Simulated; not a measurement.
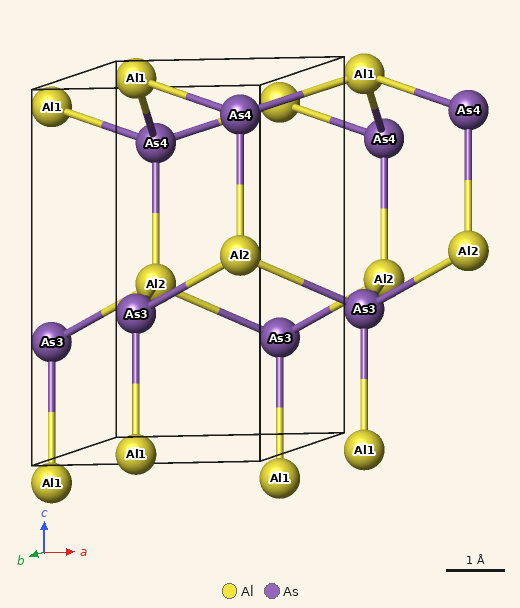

The starting point is solid AlAs (built on the database structure type) at its r2SCAN-relaxed geometry. Style: ball-and-stick. Shown: the cell of the calculation, repeated 2 × 2 × 1 with one cell outlined, from a free direction.

Method: DFT, PBE, plane waves, PAW. Settings: plane-wave cutoff 420 eV; k-point mesh 12 × 12 × 4; occupations fermi dirac; smearing width 0.02 eV; no spin polarisation.

Now this is done to it. The cell is strained by +5.8 % along c and none across it (volume +5.7 %). The atoms were relaxed with r2SCAN under that strain, and this is a single point on that geometry.

> Predict the response.

The energy rises by 17.9 meV per atom. The pressure goes from 1.9 to −1.8 GPa. The principal stresses (compression positive) are −5.9 GPa along c and 0.2 GPa across it. The largest forces, 0.04 eV/Å, act on Al1, Al2, As3 and As4. Among the bonded contacts that change: Al–As 2.459 → 2.486 to 2.571 Å. The space group stays P6_3mc (No. 186).

Drawn alike, the variant:

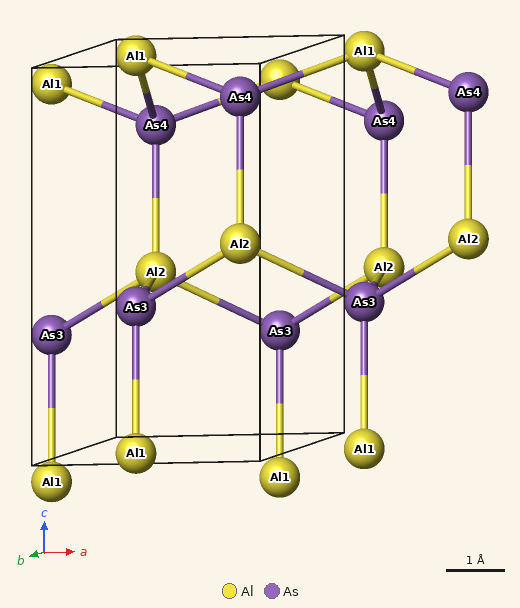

Time and hardware: of two timed runs behind this (PBE single point; inputs of 4 atoms), the shorter took 5.7 s of wall time and the longer 6.6 s, on 4 threads of Intel Xeon at 2.5 GHz (Skylake/Cascade Lake). The hosts were shared, so the times are rough. The program was a development build.
